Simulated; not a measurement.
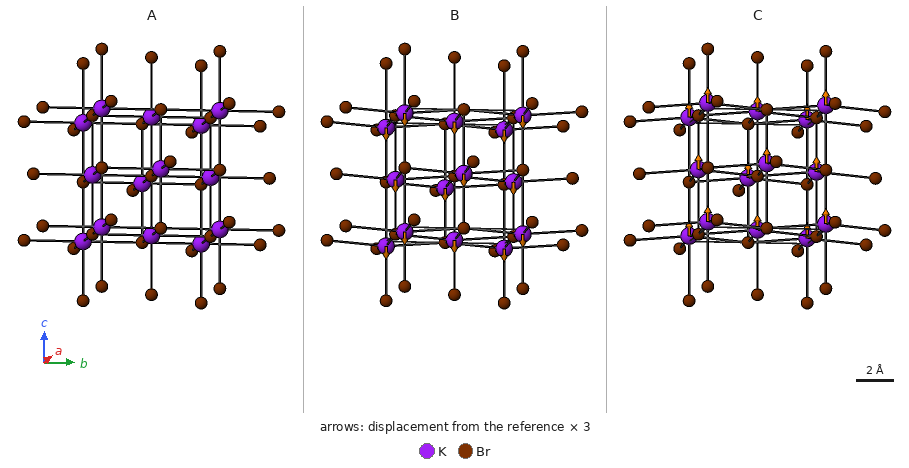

A scan of a crystal of KBr (Fm-3m): the whole K sublattice is shifted rigidly, towards the nearest copy of atom 2 (Br) at 3.292 Å, all else fixed. A ball-and-stick model of the conventional cell (4 times the calculation's cell), seen along the a axis, with a slight tilt. Orange arrows: displacements from the reference. Lengths and directions refer to the drawn axes.

All numbers below come from DFT PBE, scalar-relativistic, plane waves, PAW. (plane-wave cutoff 420 eV; k-point mesh 6 × 6 × 6; occupations gaussian; smearing width 0.05 eV; no spin polarisation). Energies (free energies at the smearing named) are counted from the cell as listed in its source, which wasn't relaxed.

### Order these geometries by energy, lowest first.

Lowest first: A (the displacement 0.00 Å, 0.0 meV/cell), B (the displacement 0.2625 Å, 48.2 meV/cell), C (the displacement −0.30 Å, 64.8 meV/cell). Over the whole scan: the lowest computed point lies at the displacement 0.00 Å (0.0 meV/cell). A fit over the points gives a curvature at zero of about 1.3 eV/Å² per cell. The well is symmetric. At the highest point the shortest interatomic distance is 2.99 Å, against 3.29 Å in the reference. The distortion takes the space group from Fm-3m to I4mm.

Cost: 9 of the runs behind this (PBE single point; inputs of 2 atoms) took 1.3 to 3.8 s of wall time each (median 2.7 s), on one thread of Arm Neoverse V1 or Arm Neoverse V2. Launch command: `dft run input.yaml --threads 1 --pin off --max-ram 2560MiB --backend cpu --events-out ev --progress --plain --runs-dir out`. The hosts were shared with other jobs. The program was a development build.
